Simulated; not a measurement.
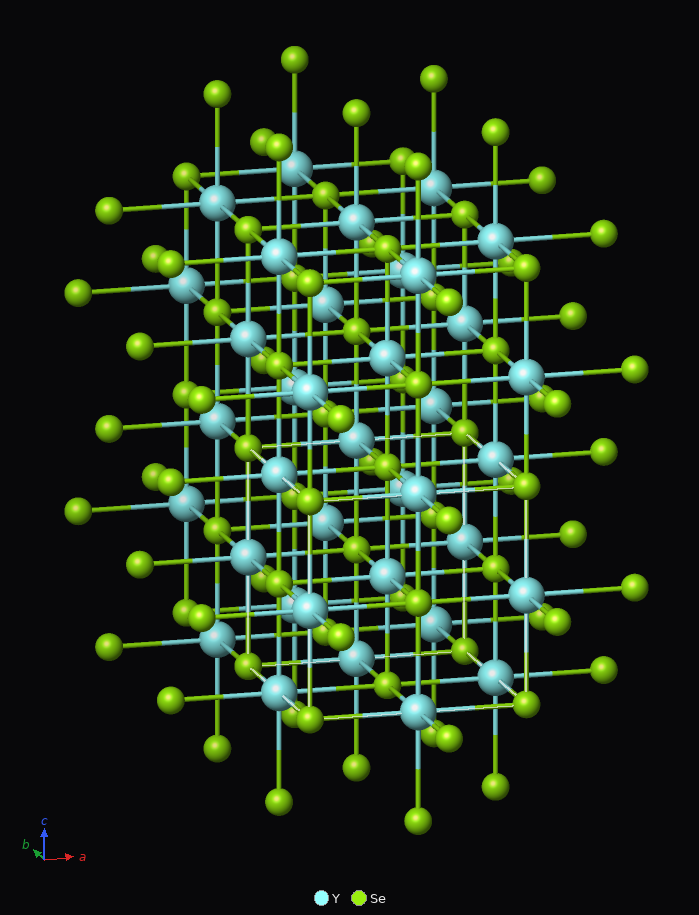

An orthographic ball-and-stick view of the structure, slightly off an axis. Shown are 1×2×2 repeats of the conventional unit cell, one of them outlined in solid lines. A few atoms beyond the faces are included. Cell: a = 5.679 Å, b = 5.679 Å, c = 5.679 Å, α = 90.00°, β = 90.00°, γ = 90.00°.

What is this?

Its composition is YSe. The structure has Fm-3m (No. 225) symmetry and a face-centred cubic lattice. Prototype: rock salt (NaCl type). The cell has 8 atoms, namely 4 Y, 4 Se. Each Y atom is coordinated by six Se in an octahedral arrangement at about 2.8 Å. Around each Se lie six Y in an octahedral arrangement at about 2.8 Å. The bonds build a three-dimensional framework.

The structure was taken from a structure listed in the Materials Project. The cell was then strained or its atoms displaced on purpose. The program was used for an electronic-structure calculation on it.

Timing: the run behind this (2 atoms in its input) took 13 s of wall time on one thread (processor not recorded). The program was a development build.
